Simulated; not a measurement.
YB$_{2}$

```
Y B
1.0
     3.29937    0.00000    0.00000
    -1.64969    2.85734    0.00000
     0.00000    0.00000    3.86480
Y B
1 2
Direct
  0.00000 0.00000 0.00000
  0.33333 0.66667 0.50000
  0.66667 0.33333 0.50000
```

Space group P6/mmm; computed without spin polarisation.

Level of theory: DFT r2SCAN, scalar-relativistic, plane waves, PAW.

In a PAW calculation such maps are meaningful between the atoms, not at the nuclei.

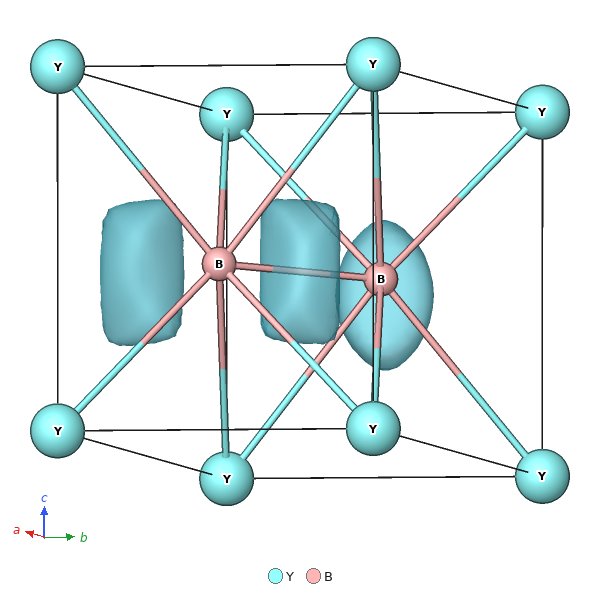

Figure 1. Isosurface of the ELF at 0.75 (cyan), seen at an oblique angle. Only the valence region is drawn (cores and ρ < 0.01 e/Å³ removed). Sticks mark near contacts.

> What do the ELF domains correspond to?

The surface consists of three regions between bonded B–B atoms, counted in one cell of 3 atoms. Any copies at cell faces, edges or corners count once. Along the contacts the grid gives the following. B–B (1.90 Å): the ELF peaks at about 0.90 between the atoms. Y–B (2.71 Å): the ELF peaks at about 0.65 in the valence shell of B, 0.8 Å from its nucleus, and is about 0.15 at the midpoint.

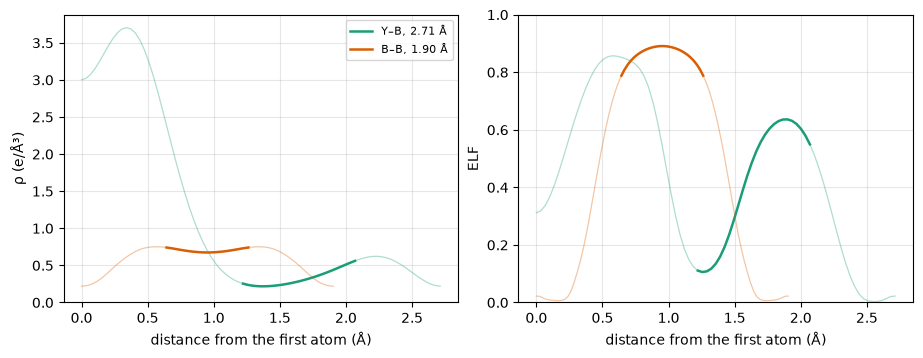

Figure 2. Valence electron density and electron localisation function along straight lines between neighbouring atoms. Thin, pale parts lie inside the atomic spheres.

> What can be read from the curves?

Y–B (2.71 Å): ρ is about 0.22 e/Å³ halfway; the ELF peaks at about 0.65 in the valence shell of B, 0.8 Å from its nucleus, and is about 0.15 at the midpoint.
B–B (1.90 Å): ρ at the midpoint is about 0.67 e/Å³; the ELF peaks at about 0.90 between the atoms.

> Does the calculation give a band gap?

It is gapless in this calculation (a metal or semimetal).

Cost: the r2SCAN cell relaxation behind this (3 atoms in its input) needed 45 s of wall time on one thread of Arm Neoverse V1, with a peak memory of 0.44 GiB. The command was `dft run input.yaml --threads 1 --pin off --max-ram 2560MiB --backend cpu --events-out ev --progress --plain --runs-dir out`. The host was shared with other jobs. The program was a development build.
